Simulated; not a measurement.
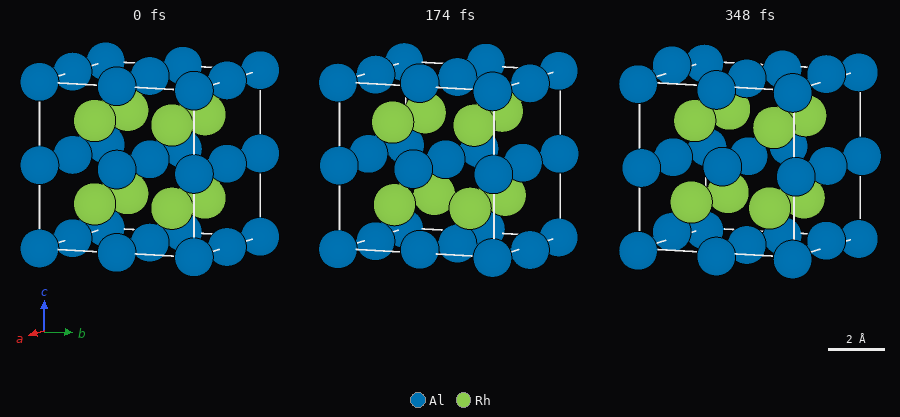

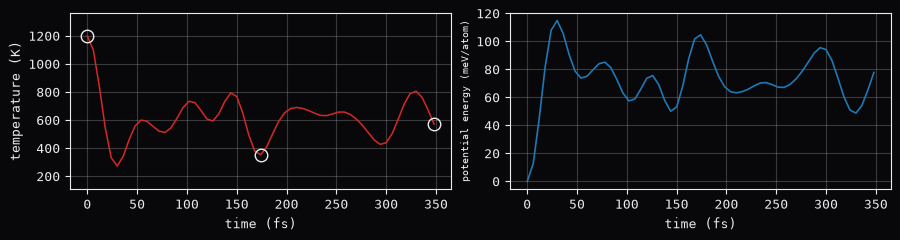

Molecular dynamics of a 16-atom cell of AlRh (set up in Pm-3m), 348 fs long. Frames and the history of the run. The picture is a spheres-only view of the simulation cell, seen slightly off an axis.

Computed with DFT PBEsol, scalar-relativistic, plane waves, PAW. Run with plane-wave cutoff 420 eV; k-point mesh 2 × 2 × 2; Fermi-Dirac smearing 0.103 eV; volume 1.04 times that of the reference cell; constant energy (NVE); velocities drawn for 1200 K; time step 6 fs.

The input:
```yaml
crystal:
  lattice:
    - [0.0, 0.0, -6.0330045174]
    - [0.0, -6.0330045174, 0.0]
    - [-6.0330045174, 0.0, 0.0]
  atoms:
    - { symbol: Al, position: [0.5, 0.5, 0.5] }
    - { symbol: Al, position: [0.0, 0.5, 0.5] }
    - { symbol: Al, position: [0.5, 0.0, 0.5] }
    - { symbol: Al, position: [0.0, 0.0, 0.5] }
    - { symbol: Al, position: [0.5, 0.5, 0.0] }
    - { symbol: Al, position: [0.0, 0.5, 0.0] }
    - { symbol: Al, position: [0.5, 0.0, 0.0] }
    - { symbol: Al, position: [0.0, 0.0, 0.0] }
    - { symbol: Rh, position: [0.25, 0.25, 0.25] }
    - { symbol: Rh, position: [0.75, 0.25, 0.25] }
    - { symbol: Rh, position: [0.25, 0.75, 0.25] }
    - { symbol: Rh, position: [0.75, 0.75, 0.25] }
    - { symbol: Rh, position: [0.25, 0.25, 0.75] }
    - { symbol: Rh, position: [0.75, 0.25, 0.75] }
    - { symbol: Rh, position: [0.25, 0.75, 0.75] }
    - { symbol: Rh, position: [0.75, 0.75, 0.75] }
basis:
  ecutwfc: 420
kpoints:
  mp_grid: { grid: [2, 2, 2], shift: [0.5, 0.5, 0.5] }
hamiltonian:
  xc: pbesol
scf:
  occupations: { method: fermi_dirac, width: 0.1034 }
  lower_state_search: "off"
  convergence: { dr2_threshold: 1.0e-07 }
output:
  forces: true
  stress: true
md:
  timestep: 6.0
  n_steps: 58
  ensemble: nve
  temperature: 1200.0
  initial_velocities: maxwell_boltzmann
  seed: 97176
```

Launched with:
```bash
dft run input.yaml --threads 4 --pin off --max-ram 5120MiB --backend cpu --events-out ev --progress --plain --runs-dir out
```

Describe the run.

The mean temperature in the second half is 606 K (standard deviation 111 K). The first frame carries almost no forces, so kinetic energy first flows into potential energy: the temperature drops from 1200 to 273 K within 30 fs, and without a thermostat its mean stays below the start. The potential energy in the second half lies on average 73.6 meV per atom above the first frame. The mean pressure there is −6.1 GPa. In the second half of the run the atoms are, in the root-mean-square, this far from where they began (common drift taken out): Al 0.15 Å, Rh 0.12 Å. That is small against the typical shortest distance between atoms in the first frame, about 2.6 Å: the atoms vibrate about their sites and the arrangement holds. The total energy stays between 0 and 2.9 meV per atom of its start. A straight-line fit has a slope that amounts to +0.09 meV per atom over 348 fs (0.1 % of the mean kinetic energy), and the ripple about it is 2.4 % of the kinetic energy's fluctuation. That is tolerable for a short run, though not tight (an offset or drift over 2 % of the kinetic energy, or a ripple over 7 %). The time step of 6 fs is long for the fastest vibrations here (lightest element aluminium).

Limits of the set-up: the k-point mesh may be coarse for a cell with partly filled bands.

The run took of the order of 10 core-minutes on a shared host.
